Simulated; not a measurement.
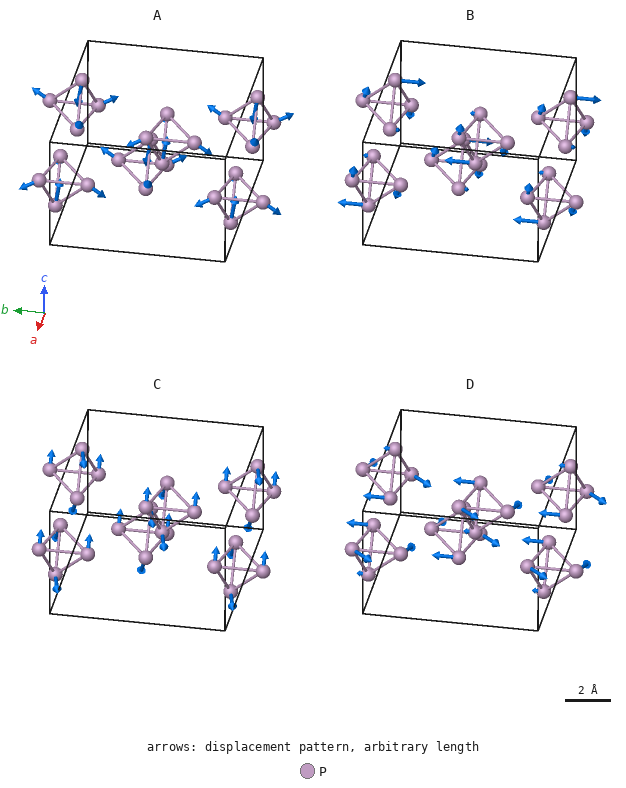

Four optical modes of crystalline P at the zone centre, in no order. Displacements are drawn as blue arrows; their common scale and sign are arbitrary. A ball-and-stick model of the conventional cell (2 times the calculation's cell), seen from a free direction. Lengths and directions refer to the drawn axes.

Theory: DFT PBEsol, scalar-relativistic, plane waves, PAW. (plane-wave cutoff 420 eV; k-point mesh 6 × 6 × 6; occupations gaussian; smearing width 0.05 eV; no spin polarisation)

Frequencies are those without the non-analytic (LO–TO) term.

### Rank the modes by frequency, softest first.

B (35 cm⁻¹), C (59 cm⁻¹), D (76 cm⁻¹), A (451 cm⁻¹). B, B_g: Atoms of one kind move against one another, with no net shift of their sublattice; the P–P bond lengths don't change to first order, so for these it is a bending, tilting or sliding motion. C, B_u: Atoms of one kind move against one another, with no net shift of their sublattice; the P–P bond lengths don't change to first order, so for these it is a bending, tilting or sliding motion. D, A_u: Atoms of one kind move against one another, with no net shift of their sublattice; the P–P bond lengths don't change to first order, so for these it is a bending, tilting or sliding motion. A, A_g: Atoms of one kind move against one another, with no net shift of their sublattice; it stretches short P–P bonds (2.21 Å).

Limits of the set-up: without a dispersion correction the spacing of layers or molecules that only dispersion holds together is unreliable.

Timing: the PBEsol phonon run behind this needed 5.1 min of wall time on 2 threads of Arm Neoverse V1, with a peak memory of 0.83 GiB. Command: `dft run input.yaml --threads 2 --pin off --max-ram 5120MiB --backend cpu --events-out ev --progress --plain --runs-dir out`. The host was shared with other jobs. The program was a development build.
